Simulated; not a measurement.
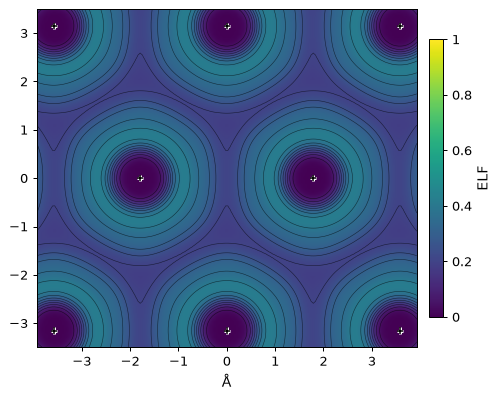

The ELF on a plane through atoms (crosses mark nuclei in the plane).

Computed with an electronic-structure code, DFT PBEsol, scalar-relativistic, plane waves, PAW.

Candidates:
A. Pb, a = 3.58 Å, b = 3.58 Å, c = 5.19 Å, α = 90.00°, β = 90.00°, γ = 90.00°. Space group I4/mmm; changed on purpose from its base cell (strain +0.025 along x and y, +0.050 along z, atoms carried along); computed pressure about −4 GPa in this cell.
B. MnSe, a = 5.81 Å, b = 5.81 Å, c = 5.81 Å, α = 90.00°, β = 90.00°, γ = 90.00°. Space group F-43m; spin-polarised.
C. NbPd₃, a = 3.95 Å, b = 3.95 Å, c = 8.12 Å, α = 90.00°, β = 90.00°, γ = 90.00°. Space group I4/mmm; changed on purpose from its base cell (volume × 1.06, shape and atoms relaxed); computed pressure about −11 GPa in this cell; computed without spin polarisation.

> Which candidate gave the map?

Candidate A: Pb on the (011) plane of the conventional cell, which holds Pb. Pb–Pb (3.58 Å): the ELF is about 0.20 at the midpoint (no shared electron pair shows on this line). Pb–Pb (3.62 Å): the ELF is about 0.20 at the midpoint; no shared electron pair shows on this line.

Wall-clock times: PBEsol single point, 8.8 s on one thread; PBEsol cell relaxation (2 atoms), 22 s on 4 threads; PBEsol fixed-volume relaxation (4 atoms), 2 min on one thread. They ran on Arm Neoverse V1. The times give a sense of scale, and aren't a controlled comparison. The hosts were shared, so the times are rough. The program was a development build.
